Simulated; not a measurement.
Geometry relaxation, with input and output: C$_{16}$H (part 2 of 3)

The same run, continued: C$_{16}$H (slab, 17 atoms in the cell); DFT r2SCAN, scalar-relativistic, plane waves, PAW, no spin polarisation; cutoff 500 eV, 12×4×1 k-mesh, Gaussian smearing of 0.1 eV. The structure derives from a Materials Project entry. The input holds or restrains some coordinates.

Geometry of the input (Å; fractional positions):
```
2.4558  0.0000  0.0000
0.0000  7.0404  0.0000
0.0000  0.0000  26.7982
C  0.0000  0.2500  0.3172
C  0.5000  0.7500  0.3436
C  0.5000  0.2500  0.3436
C  0.0000  0.7500  0.3701
C  0.5000  0.2500  0.3965
C  0.0000  0.7500  0.4230
C  0.0000  0.2500  0.4230
C  0.5000  0.7500  0.4495
C  0.0000  0.2500  0.4764
C  0.5000  0.7500  0.5029
C  0.5000  0.2500  0.5023
C  0.0000  0.7500  0.5288
C  0.5000  0.2500  0.5573
C  0.0000  0.7500  0.5838
C  0.0000  0.2500  0.5804
C  0.5000  0.7500  0.6068
H  0.5000  0.0833  0.5709
```

## Output, continued
```
relax step  24: F+E_penalty+E_count = -4031.88478864 eV  Δ(F+E_penalty+E_count) = -2.445e-2 eV  max|allowed force component| = 7.814e-2 eV/Å  Δτ_max = 0.1916 Å  (9 SCF iters, dr2 threshold 4.13e-6 eV, accepted)
SCF 25 converged in 8 iterations: F = -4031.905092 eV  dr2 = 3.72e-6
relax step  25: F+E_penalty+E_count = -4031.90509226 eV  Δ(F+E_penalty+E_count) = -2.030e-2 eV  max|allowed force component| = 6.092e-2 eV/Å  Δτ_max = 0.1930 Å  (8 SCF iters, dr2 threshold 4.21e-6 eV, accepted)
SCF 26 converged in 9 iterations: F = -4031.921341 eV  dr2 = 1.50e-6
relax step  26: F+E_penalty+E_count = -4031.92134102 eV  Δ(F+E_penalty+E_count) = -1.625e-2 eV  max|allowed force component| = 6.408e-2 eV/Å  Δτ_max = 0.1967 Å  (9 SCF iters, dr2 threshold 2.26e-6 eV, accepted)
SCF 27 converged in 10 iterations: F = -4031.934411 eV  dr2 = 5.03e-7
relax step  27: F+E_penalty+E_count = -4031.93441089 eV  Δ(F+E_penalty+E_count) = -1.307e-2 eV  max|allowed force component| = 7.760e-2 eV/Å  Δτ_max = 0.1950 Å  (10 SCF iters, dr2 threshold 2.50e-6 eV, accepted)
SCF 28 converged in 7 iterations: F = -4031.942637 eV  dr2 = 2.65e-6
relax step  28: F+E_penalty+E_count = -4031.94263687 eV  Δ(F+E_penalty+E_count) = -8.226e-3 eV  max|allowed force component| = 9.817e-2 eV/Å  Δτ_max = 0.1949 Å  (7 SCF iters, dr2 threshold 6.02e-6 eV, accepted)
SCF 29 converged in 9 iterations: F = -4031.947937 eV  dr2 = 3.69e-6
relax step  29: F+E_penalty+E_count = -4031.94793738 eV  Δ(F+E_penalty+E_count) = -5.301e-3 eV  max|allowed force component| = 6.994e-2 eV/Å  Δτ_max = 0.1994 Å  (9 SCF iters, dr2 threshold 9.64e-6 eV, accepted)
SCF 30 converged in 9 iterations: F = -4031.948989 eV  dr2 = 9.11e-7
relax step  30: F+E_penalty+E_count = -4031.94898854 eV  Δ(F+E_penalty+E_count) = -1.051e-3 eV  max|allowed force component| = 5.278e-2 eV/Å  Δτ_max = 0.1234 Å  (9 SCF iters, dr2 threshold 2.48e-6 eV, accepted)
SCF 31 converged in 6 iterations: F = -4031.949137 eV  dr2 = 9.37e-7
relax step  31: F+E_penalty+E_count = -4031.94913729 eV  Δ(F+E_penalty+E_count) = -1.488e-4 eV  max|allowed force component| = 1.561e-2 eV/Å  Δτ_max = 0.0222 Å  (6 SCF iters, dr2 threshold 1.41e-6 eV, accepted)
iter 1 solved again at ethr=1.44e-9 eV; its pass at ethr=3.10e-3 eV (dr2=9.38e-7 eV) is discarded
SCF iter   1: F=—  HF=-4031.949137 eV  |F-HF|=—  |Δ(HF+E_count)|=         —  Δρ=1.09e-5  dr2=9.37e-7  dr2_τ=8.71e-9  ethr=1.44e-9  p=0.230 e·Å  D=9.00e-2 V/Å  ΔV_dip=-2.41 eV  dr2_dipole=3.24e-8  V_vac-E_F(+/−)=4.52/6.94 eV  ⟨swp⟩=1.0  Hψ=2604  notcnv=0
efield: sawtooth ramp at fractional position 0.9120 (handed on by an earlier solve), width 0.1000; the density the first Hamiltonian is built on has a dipole p = 0.230 e·Å; the dipole correction subtracts the counter field D = 9.00e-2 V/Å, which shifts the + side's vacuum level by -2.41 eV against the − side's; the planar-averaged density in the ramp window peaks in size at 3.9e-7 e/Å³
preconditioner: auto → LDOS  [metal: Δε(μ)=0.019 eV  Ē_g=14.735 eV  σ=0.100 eV  W_gap=0.10  n_scr=60 (ndim 8)  ℏωp=13.9 eV  f_vac=0.614  D(μ)=10.83/eV (n_scr^D=64)  β→1.0]
SCF iter   2: F=—  HF=-4031.949138 eV  |F-HF|=—  |Δ(HF+E_count)|=   4.00e-7  Δρ=6.94e-6  dr2=4.04e-7  dr2_τ=4.44e-9  ethr=1.44e-9  p=0.231 e·Å  D=9.00e-2 V/Å  ΔV_dip=-2.41 eV  dr2_dipole=1.56e-8  V_vac-E_F(+/−)=4.52/6.94 eV  ⟨swp⟩=1.9  Hψ=864  notcnv=0
SCF iter   3: F=—  HF=-4031.949138 eV  |F-HF|=—  |Δ(HF+E_count)|=   2.89e-7  Δρ=3.35e-6  dr2=1.10e-7  dr2_τ=1.14e-9  ethr=6.21e-10  p=0.231 e·Å  D=9.00e-2 V/Å  ΔV_dip=-2.41 eV  dr2_dipole=1.41e-8  V_vac-E_F(+/−)=4.52/6.94 eV  ⟨swp⟩=2.4  Hψ=1053  notcnv=0
SCF iter   4: F=-4031.949138 eV  HF=-4031.949138 eV  |F-HF|=3.93e-9  |Δ(HF+E_count)|=   5.94e-9  Δρ=1.65e-6  dr2=2.87e-8  dr2_τ=2.79e-10  ethr=1.54e-10  p=0.231 e·Å  D=9.00e-2 V/Å  ΔV_dip=-2.41 eV  dr2_dipole=5.07e-9  V_vac-E_F(+/−)=4.52/6.94 eV  ⟨swp⟩=15.3  Hψ=7347  notcnv=0
SCF 32 converged in 4 iterations: F = -4031.949138 eV  dr2 = 2.87e-8
relax step  32: F+E_penalty+E_count = -4031.94913790 eV  Δ(F+E_penalty+E_count) = -6.119e-7 eV  max|allowed force component| = 1.503e-2 eV/Å  Δτ_max = 0.0000 Å  (4 SCF iters, accepted)
iter 1 solved again at ethr=4.58e-11 eV; its pass at ethr=3.10e-3 eV (dr2=2.98e-8 eV) is discarded
SCF iter   1: F=—  HF=-4031.949138 eV  |F-HF|=—  |Δ(HF+E_count)|=         —  Δρ=1.65e-6  dr2=2.87e-8  dr2_τ=2.79e-10  ethr=4.58e-11  p=0.231 e·Å  D=9.00e-2 V/Å  ΔV_dip=-2.41 eV  dr2_dipole=5.07e-9  V_vac-E_F(+/−)=4.52/6.94 eV  ⟨swp⟩=1.0  Hψ=2810  notcnv=0
efield: sawtooth ramp at fractional position 0.9120 (kept from the solve that this one continues, or follows in the run), width 0.1000; the density the first Hamiltonian is built on has a dipole p = 0.231 e·Å; the dipole correction subtracts the counter field D = 9.00e-2 V/Å, which shifts the + side's vacuum level by -2.41 eV against the − side's; the planar-averaged density in the ramp window peaks in size at 4.0e-7 e/Å³
SCF iter   2: F=-4031.949138 eV  HF=-4031.949138 eV  |F-HF|=2.02e-9  |Δ(HF+E_count)|=   1.74e-8  Δρ=1.08e-6  dr2=1.21e-8  dr2_τ=9.86e-11  ethr=4.42e-11  p=0.231 e·Å  D=9.00e-2 V/Å  ΔV_dip=-2.41 eV  dr2_dipole=1.56e-9  V_vac-E_F(+/−)=4.52/6.94 eV  ⟨swp⟩=11.2  Hψ=7120  notcnv=0
SCF 33 converged in 2 iterations: F = -4031.949138 eV  dr2 = 1.21e-8
```

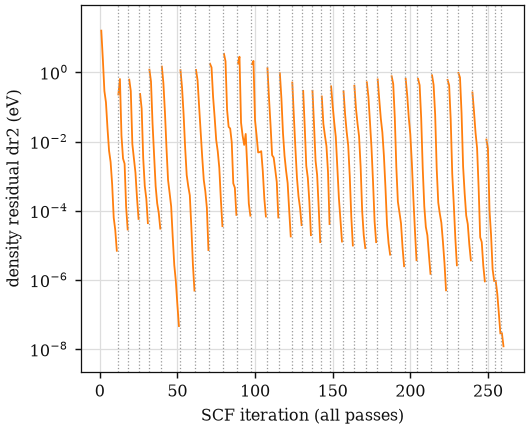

Figure 1. Convergence of the self-consistent field: density residual dr2 against the SCF iteration. Dotted lines part the SCF passes that the log prints in full.

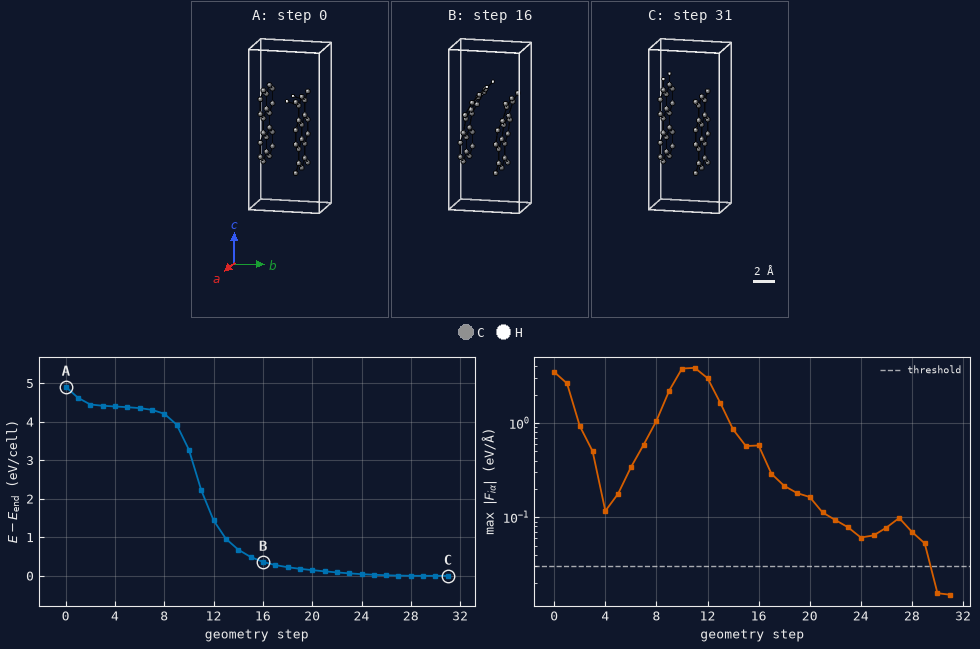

Figure 2. Frames of the restrained relaxation (ball-and-stick view of the 2 × 1 repeat of the cell, with the vacuum cut short (origin shifted), seen slightly off an axis) above the curves, on which the letters mark them (the first geometry is step 0 here and step 1 in the log).

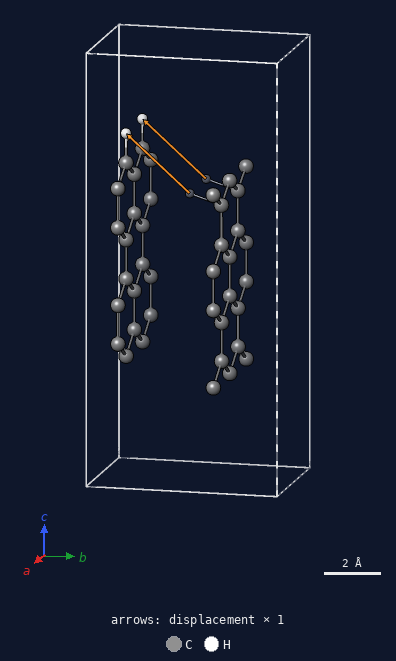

Figure 3. Start (faint) and end (solid) with the displacements as orange arrows, at true length (ball-and-stick view of the 2 × 1 repeat of the cell, with the vacuum cut short (origin shifted), seen slightly off an axis). The atom that moves furthest is H17 (3.14 Å). By element the largest moves are H 3.14 Å, C 0.04 Å. The cell stays as it was. Distances before and after: C13–H17 1.229 → 4.287 Å, C16–H17 2.536 → 1.084 Å, C12–C14 1.474 → 1.439 Å, C14–C16 1.373 → 1.404 Å. New near contacts form: C16–H17 (2.54 → 1.08 Å). Near contacts open: C13–H17 (1.23 → 4.29 Å). Among the angles that change: C16–C14–C16 126.8° → 122.0°, C12–C14–C16 116.6° → 119.0°. After 31 geometry steps the energy has fallen by 4.910 eV per cell of the calculation. Largest force component left free by the constraints: 3.5 eV/Å at the start, 0.015 eV/Å at the end. (Atoms are counted from 1 in the order of the input.)

```
WARN: The output density's exchange-correlation potential varies sharply where the density is thin. Do not read a vacuum level from v_tot or v_xc, or from such a field of the output density. On a cell that repeats whose density bears no net charge and no dipole along the vacuum's axis use v_es (v_loc + v_h of the components); under efield.dipole_correction with no amplitude use v_es + v_field, which holds any external_charges[].barrier, or the levels of the report's work_function block, which leave it out; under a non-zero efield.amplitude the vacuum is tilted and has no level; on a cell that repeats and bears such a dipole with no correction it is tilted too, and efield.dipole_correction with no amplitude gives each side of its ramp a level where efield: is served; in a cell that repeats whose density bears a net charge (total_charge, or a fill off its count) it is curved and has none; of a slab under crystal.periodic whose density bears no net charge use v_es, which has a level on each side, short of where the two are joined; of another it falls or rises all the way out and has none; of a slab beside external_charges read slab_vacuum_level instead, which it has where they leave it neutral. The grid or the basis barely resolves most such structure, and the values can differ between equally converged runs; as a rule a tighter scf.convergence.dr2_threshold does not remove it. Where the density itself ripples (under the LDA too) a higher basis.ecutwfc lessens it. The files hold the spikes' plane waves up to the density's cutoff. Files: v_tot_of_output_density and the like, and their columns of v_z.tsv (output.write_potential); v_xc_of_output_density and the like, and their columns of v_comp_z.tsv (output.write_potential_components). Measured: with its Gaussian average of σ = 0.25 Å subtracted twice, the exchange-correlation potential is over 0.1 eV at 7880 of the grid points where the equally averaged density (valence and model cores) is under 1e-3 e/Å³, and 1.36 eV at the most among them, at an averaged density of 7.3e-4 e/Å³. The input density's (outcome.potential() and, of a run that writes arrays, v_tot and v_xc) is over 0.1 eV, so measured, at 2247 points of its own thin density, 1.35 eV at the most. See output.write_potential in the manual, Limitations
SCF converged after 2 iterations
Free energy (F): -4031.949138 eV
Harris-Foulkes:  -4031.949138 eV  (|F-HF|=2.02e-9)
Internal energy: -4031.894997 eV  (E = F + TS)
E sigma→0 (E₀):  -4031.922067 eV
Entropy (-TS):   -0.054141 eV (-3.185 meV/atom)
Fermi energy:    -1.984303 eV
Dipole field:    D = 0.090061 V/Å  (p = 0.230607 e·Å, saw-weighted, corrected)
Work function:   Φ+ = 4.5233 eV   Φ− = 6.9368 eV
Levels:          The Fermi level and band energies are counted from a zero that moves with the ramp; work functions are not
--- Per-component energies (eV) ---
  E_band       = -706.199448
  E_kinetic    = 1446.416963
  E_local      = -47597.241902  (includes V_loc(G=0)·N_el)
  E_nonlocal   = 434.895940
  E_hartree    = 23052.312483
  E_xc         = -756.318040
  E_vxc        = -1048.562380  (∫ρ·V_xc dr)
  E_paw        = -1612.318207  (= ΣΔE_a)
  E_vpaw       = -105.659312  (= ΣTr[D̂ρ^β])
  E_aug_tail   = -0.000421  (compensation charges beyond the density's cutoff)
  E_vtau       = 59.905791  (kinetic-family band-sum trace: ∫τ·v_τ [+ j·A + Jᵃ·Aᵃ] dr)
  E_efield     = 0.010384  (sawtooth field / dipole correction)
  E_vefield    = -0.570391  (∫n·V_field dr)
  E_ewald      = 21000.744181
  E_core_change = -0.396380  (= ΣΔE_core)
  E_smearing   = -0.054141  (= −TS)
  E_closure    = 0.000000  (closes the sum)
  Σ components = -4031.949138   (vs F -4031.949138, Δ=0.00e0)
--- Forces (eV/Å), atoms counted from 1 ---
  atom   1  C      0.00000000    -0.00025933     2.17082625
  atom   2  C      0.00000000     0.00003503     2.05780815
  atom   3  C     -0.00000000     0.00141848    -3.30246923
  atom   4  C     -0.00000000     0.00002441    -3.12706653
  atom   5  C      0.00000000     0.00396171     1.38453997
  atom   6  C      0.00000000     0.00025093     1.27667612
  atom   7  C     -0.00000000    -0.00857559    -0.28579349
  atom   8  C     -0.00000000     0.00106212    -0.16753316
  atom   9  C     -0.00000000    -0.00142000     0.00132168
  atom  10  C     -0.00000000    -0.00143584    -0.00098490
  atom  11  C      0.00000000     0.00726245     0.00408879
  atom  12  C      0.00000000     0.00049414     0.00226585
  atom  13  C      0.00000000     0.00075524     0.00732727
  atom  14  C      0.00000000    -0.00482169     0.00993137
  atom  15  C     -0.00000000    -0.00057458    -0.01501794
  atom  16  C     -0.00000000    -0.00148259    -0.00798665
  atom  17  H     -0.00000000     0.00334884    -0.00771387
  max |Σ_I F_I| component: 2.20e-4 eV/Å
--- Band table (eV; the first three rows and the last of 21) ---
  k-point 0: bands = ["-22.2901", "-22.0879", "-21.2464", "-21.0116", "-19.6482", "-19.3638", "-17.7399", "-17.4599", "-14.3160", "-13.6583", "-11.5755", "-10.4863", "-10.1269", "-8.9684", "-8.5923", "-8.5287", "-8.3434", "-8.2954", "-7.6456", "-7.4637", "-7.4316", "-7.1688", "-6.9841", "-6.3645", "-6.2749", "-6.0547", "-6.0079", "-5.2633", "-5.2458", "-5.2305", "-4.4969", "-2.0915", "-1.8787", "-1.6004", "1.1197", "1.8038", "2.5115", "2.7980", "3.4333", "3.5946", "4.0422", "4.5686", "4.7307", "5.0398", "5.2415", "5.4292", "5.6684", "6.0807", "6.1579", "6.1716"]
  k-point 1: bands = ["-22.2653", "-22.1142", "-21.2325", "-21.0270", "-19.6421", "-19.3714", "-17.7371", "-17.4641", "-14.3165", "-13.6590", "-11.5763", "-10.4875", "-9.9318", "-8.9311", "-8.6481", "-8.5920", "-8.3404", "-8.2984", "-7.7839", "-7.4601", "-7.4352", "-7.1705", "-6.9306", "-6.3638", "-6.2756", "-6.1932", "-6.0065", "-5.2611", "-5.2480", "-5.1772", "-4.6271", "-2.0566", "-1.8708", "-1.6113", "1.1557", "1.7096", "2.6738", "3.4274", "3.5298", "3.5919", "4.3021", "4.4552", "4.6174", "4.9235", "5.0966", "5.3561", "5.8707", "6.0505", "6.1360", "6.2352"]
  k-point 2: bands = ["-22.2250", "-22.1561", "-21.2160", "-21.0451", "-19.6356", "-19.3794", "-17.7342", "-17.4685", "-14.3170", "-13.6597", "-11.5772", "-10.4887", "-9.4630", "-9.3933", "-8.5963", "-8.3369", "-8.3280", "-8.3019", "-8.1737", "-7.4549", "-7.4404", "-7.1741", "-6.6680", "-6.5096", "-6.3631", "-6.2764", "-6.0073", "-5.2577", "-5.2515", "-4.9841", "-4.8758", "-2.0191", "-1.8676", "-1.6236", "1.2340", "1.5757", "3.0098", "3.2549", "3.8167", "4.0235", "4.3184", "4.4487", "5.0826", "5.1681", "5.3906", "5.4959", "5.6852", "5.8413", "5.8820", "6.1898"]
  k-point 20: bands = ["-17.7389", "-17.7008", "-17.6626", "-17.6508", "-17.1422", "-17.0223", "-16.2597", "-15.9954", "-15.1750", "-14.9475", "-14.9074", "-14.8565", "-13.5507", "-13.5012", "-13.4012", "-13.3535", "-10.2667", "-10.1817", "-9.9783", "-9.7303", "-9.0162", "-8.8126", "-8.6902", "-4.4579", "-4.4552", "-4.4104", "-4.3226", "-4.2029", "-4.0828", "-2.5780", "-2.4106", "-2.3398", "-1.9828", "-1.3044", "-0.9407", "-0.8013", "0.3844", "0.4411", "0.7149", "0.7587", "1.1568", "1.2394", "6.1465", "6.6279", "6.8166", "7.7597", "7.9525", "8.4943", "8.7977", "9.4089"]
--- Relaxed structure (32 steps of the walk, 32 accepted, 0 SCFs on fresh bases) ---
  F+E_penalty+E_count = -4031.94913790 eV   max|allowed force component| = 1.503e-2 eV/Å
  atoms:
    - { symbol: C, position: [0.0, 0.25000000000000006, 0.3171856294] }
    - { symbol: C, position: [0.5, 0.7500000000000001, 0.3436398866] }
    - { symbol: C, position: [0.5, 0.25000000000000006, 0.3436398866] }
    - { symbol: C, position: [0.0, 0.7500000000000001, 0.37009414370000004] }
    - { symbol: C, position: [0.5, 0.25000000000000006, 0.39654840080000003] }
    - { symbol: C, position: [0.0, 0.7500000000000001, 0.4230026579000001] }
    - { symbol: C, position: [0.0, 0.25000000000000006, 0.4230026579000001] }
    - { symbol: C, position: [0.5, 0.7500000000000001, 0.4494569151] }
    - { symbol: C, position: [-7.407593587902401e-20, 0.24962109840769062, 0.4764552352827003] }
    - { symbol: C, position: [0.5, 0.7499874976851182, 0.5027548307013361] }
    - { symbol: C, position: [0.5, 0.24935628685711672, 0.5023675665504777] }
    - { symbol: C, position: [1.9976129756551636e-19, 0.7499354208852681, 0.5290192625406165] }
    - { symbol: C, position: [0.5, 0.24898104291415613, 0.5572695867623891] }
    - { symbol: C, position: [-1.464425999384154e-18, 0.749669192871908, 0.5827013745959349] }
    - { symbol: C, position: [1.781309725123453e-19, 0.24884551678677105, 0.5808804516787515] }
    - { symbol: C, position: [0.5, 0.7494212436702083, 0.6081083019587837] }
    - { symbol: H, position: [0.5, -0.2511031513920319, 0.648541222341679] }
```

## Trajectory as extended XYZ (Å, eV, eV/Å), 13 of the 32 frames kept, from step=1 to step=32
```
17
Lattice="2.4558 0.0000 0.0000 0.0000 7.0404 0.0000 0.0000 0.0000 26.7982" Properties=species:S:1:pos:R:3:forces:R:3 step=1 energy=-4027.03915
C     0.0000    1.7601    8.5000    0.0000   0.0075   2.1714
C     1.2279    5.2803    9.2089    0.0000  -0.0033   1.9386
C     1.2279    1.7601    9.2089    0.0000  -0.0098  -3.3281
C     0.0000    5.2803    9.9179    0.0000   0.0020  -3.0575
C     1.2279    1.7601   10.6268    0.0000   0.0027   1.4607
C     0.0000    5.2803   11.3357    0.0000  -0.0016   1.3544
C     0.0000    1.7601   11.3357    0.0000  -0.0093  -0.5264
C     1.2279    5.2803   12.0446    0.0000   0.0076  -0.2055
C     0.0000    1.7601   12.7671    0.0000   0.0152   0.2960
C     1.2279    5.2803   13.4775    0.0000  -0.0032  -0.1182
C     1.2279    1.7601   13.4612    0.0000   0.4897  -1.7004
C     0.0000    5.2803   14.1719    0.0000  -0.0654  -0.0330
C     1.2279    1.7601   14.9333    0.0000  -1.5794  -2.1051
C     0.0000    5.2803   15.6454    0.0000  -0.0665  -0.1445
C     0.0000    1.7601   15.5545    0.0000   0.4099   3.4807
C     1.2279    5.2803   16.2600    0.0000   0.1005   0.1927
H     1.2279    0.5867   15.3000    0.0000   0.7032   0.3242
```

Time and hardware: the r2SCAN relaxation behind this (17 atoms in its input) took 34 min of wall time on 2 threads of Intel Xeon Platinum 8259CL (Skylake/Cascade Lake), with a peak memory of 1.9 GiB. Command: `dft run input.yaml --threads 2 --pin off --max-ram 5120MiB --backend cpu --events-out ev --progress --plain --runs-dir out`. The host was shared with other jobs. The program was a development build.
